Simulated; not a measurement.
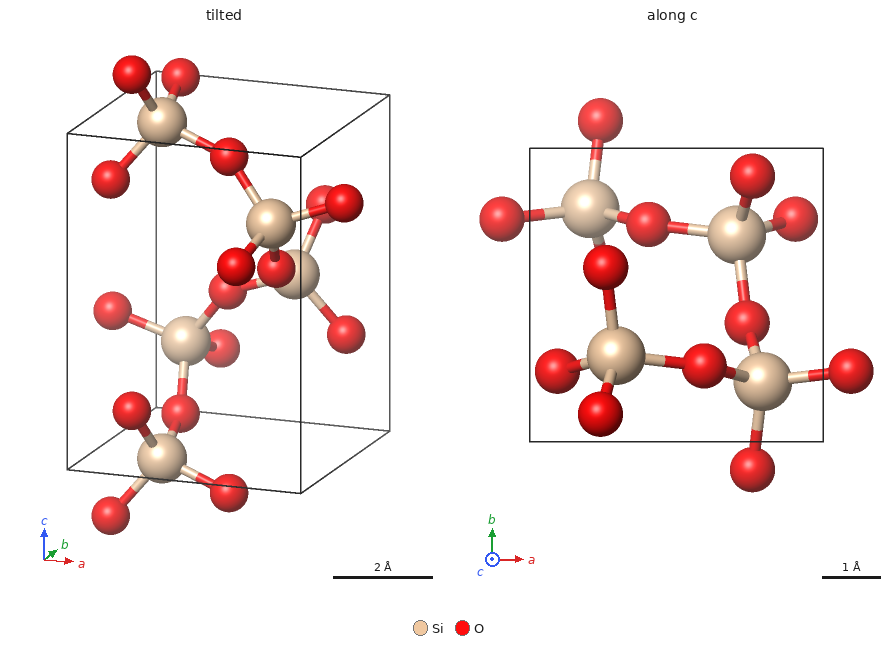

View slightly off an axis and along the c axis, drawn as a ball-and-stick model. The lines enclose the conventional unit cell; boundary atoms appear with their images. Some atoms of the next cells are drawn as well.

Cell constants: a = 5.08 Å, b = 5.08 Å, c = 7.09 Å, α = 90.00°, β = 90.00°, γ = 90.00°.

Bond cut-offs: O–Si up to 2.05 Å (cut-off distances).

The composition is SiO2.

Question: What space-group symmetry does the structure have?

Answer: P4_12_12 (No. 92), with Si on 4a and O on 8b.

Question: What is Si bonded to?

Answer: Four O in a tetrahedral arrangement at about 1.6 Å.

Question: Describe the coordination of O.

Answer: Two Si in a bent arrangement at about 1.6 Å.

Question: Describe the bonded network.

Answer: The bonds build a three-dimensional framework.

The structure comes from a structure listed in the Materials Project. The picture shows the end point of a geometry optimisation with the program, DFT PBE, scalar-relativistic, plane waves, PAW.

Timing: the PBE cell relaxation behind this (12 atoms in its input) took 82 s on one thread of Intel Xeon 6975P-C (Granite Rapids), with a peak memory of 0.53 GiB. The host was shared, and the program was a development build.
